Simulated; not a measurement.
**In$_{2}$GaAs$_{3}$: density, localisation and related maps**

Input file:

```
crystal:
  lattice:
    - [-4.2064631352, 0.0, 0.0]
    - [0.0, -4.2064631352, 0.0]
    - [-0.841292627, 0.0, 17.981993405]
  atoms:
    - { symbol: In, position: [0.3400461694, 0.5, 0.7997691528] }
    - { symbol: In, position: [-0.0599538306, 0.0, 0.2997691528] }
    - { symbol: In, position: [0.4749338306, 0.5, 0.1253308472] }
    - { symbol: In, position: [-0.1250661694, 0.0, 0.6253308472] }
    - { symbol: Ga, position: [0.40749, 0.5, 0.46255] }
    - { symbol: Ga, position: [-0.19251, 0.0, 0.96255] }
    - { symbol: As, position: [-0.14251, 0.5, 0.71255] }
    - { symbol: As, position: [0.45749, 0.0, 0.21255] }
    - { symbol: As, position: [0.3925058763, 0.0, 0.5374706184] }
    - { symbol: As, position: [-0.0074941237, 0.5, 0.0374706184] }
    - { symbol: As, position: [0.3224741237, 0.0, 0.8876293816] }
    - { symbol: As, position: [-0.0775258763, 0.5, 0.3876293816] }
basis:
  ecutwfc: 500
kpoints:
  mp_grid: { grid: [8, 8, 2] }
hamiltonian:
  xc: r2scan
scf:
  occupations: { method: gaussian, width: 0.03 }
output:
  forces: true
  stress: true
  eigenvalues: true
  write_density: true
  write_potential: true
  elf: true
  volumetric_format: npy
```

Command:

```sh
dft run input.yaml --threads 2 --pin off --max-ram 5120MiB --backend cpu --events-out ev --progress --plain --runs-dir out
```

Below, planes, directions and counts refer to the conventional cell (a = 4.21 Å, b = 4.21 Å, c = 18.00 Å, α = 90.00°, β = 92.68°, γ = 90.00°).

Space group Pm; a cell that goes back to a database of computed crystals (as listed there, or changed since), not necessarily the ambient phase; not relaxed (largest force 1.8 eV/Å).

All numbers below come from an electronic-structure code, DFT r2SCAN, scalar-relativistic, plane waves, PAW.

Core electrons are frozen (PAW), and the valence fields are smoothed inside the atomic spheres.

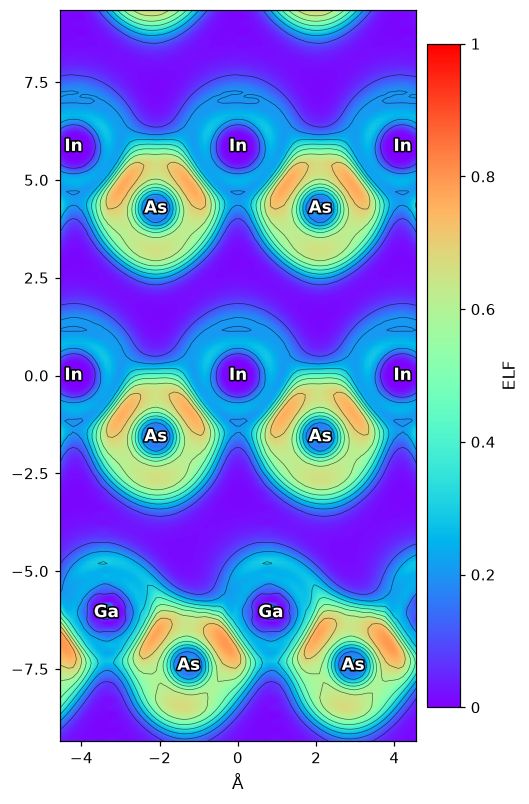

Figure 1. Electron localisation function on the (010) plane of the conventional cell.

Question: What does the map show?

Answer: Atoms in the plane: In, Ga and As. Ga–As (2.50 Å): the ELF peaks at about 0.75 between the atoms (a shared electron pair). In–As (2.62 Å): the ELF peaks at about 0.75 between the atoms, as expected for localised, covalent bonding.

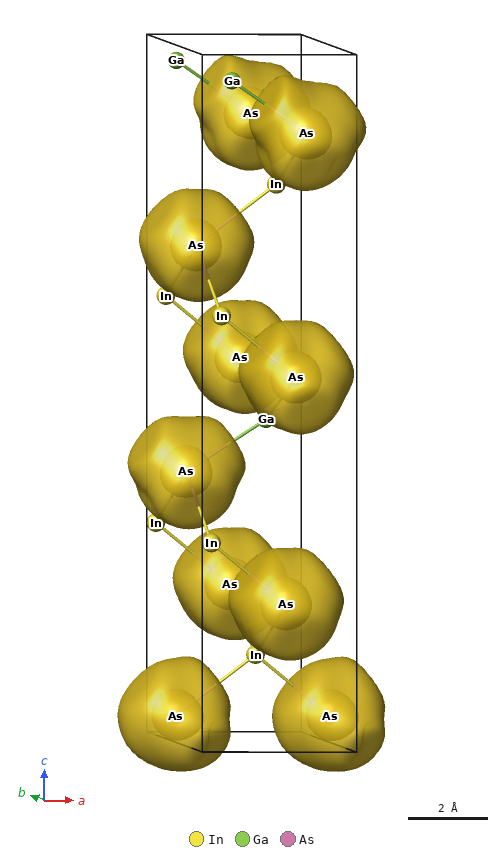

Figure 2. Isosurface of the ELF at 0.55 (yellow), seen slightly off an axis. Core shells and regions of very low density are left out. Sticks mark near contacts.

Question: Describe the localisation domains.

Answer: The surface consists of six regions on As in which the atom's valence shell and bonds are merged, counted in one cell of 12 atoms. Regions shared between cells count once.

The r2SCAN single point behind this (12 atoms in its input) took 67 s of wall time on 2 threads of AMD EPYC 9R45 (Zen 5), with a peak memory of 2.1 GiB. The host was shared, and the program was a development build.
